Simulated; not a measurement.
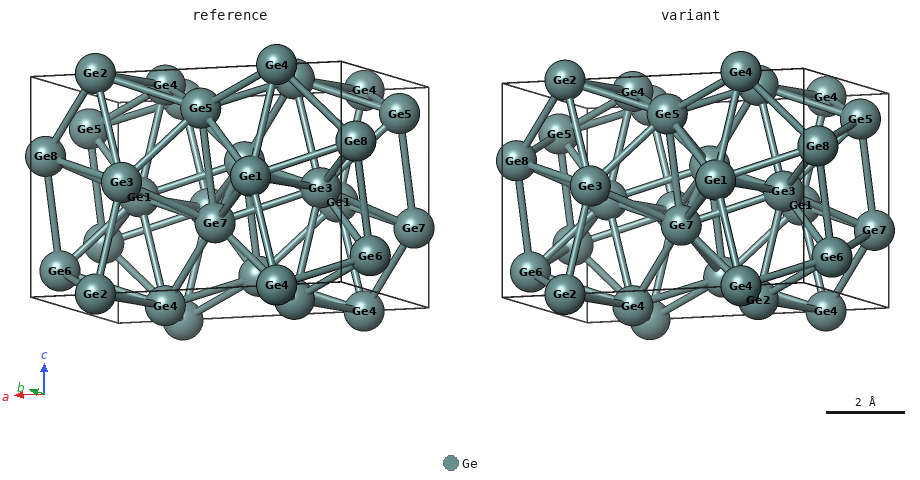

Left: a symmetric starting cell of Ge. Right: the same structure after one change, at the same scale. Style: ball-and-stick. Shown: the conventional cell (2 times the calculation's cell), from a free direction. Lengths and directions refer to the drawn axes.

Method: DFT PBEsol, scalar-relativistic, plane waves, PAW. Settings: plane-wave cutoff 420 eV; k-point mesh 8 × 8 × 6; occupations gaussian; smearing width 0.1 eV; no spin polarisation.

> What distinguishes the right structure from the left one?

All lengths are scaled by −2.9 % (volume −8.3 %), the atoms keeping their fractional coordinates. No relaxation follows. The starting cell wasn't computed here and needn't be at equilibrium, so the pressure needn't be due to the change alone.

> What does the change do?

Among the bonded contacts that change: Ge–Ge 3.180 → 3.089 Å, Ge–Ge 3.086 → 2.998 Å, Ge–Ge 3.040 → 2.953 Å, Ge–Ge 2.966 → 2.881 Å. The space group stays Cmce (No. 64). The pressure is 7.4 GPa (not all of it need come from the change, since the unchanged cell can be under pressure at this level too). The principal stresses (compression positive) are 10.2 GPa along a, 6.2 GPa along b, 5.9 GPa along c. The largest forces, 0.17 eV/Å, act on Ge5, Ge6, Ge7 and Ge8; on Ge5 it points along [0 −2 −1].

The PBEsol single point behind this (8 atoms in its input) needed 52 s (wall time) on one thread of Intel Xeon at 2.7 GHz, with a peak memory of 0.78 GiB. Launch command: `dft run input.yaml --threads 1 --pin off --max-ram 2560MiB --backend cpu --events-out ev --progress --plain --runs-dir out`. The host was shared, and the program was a development build.
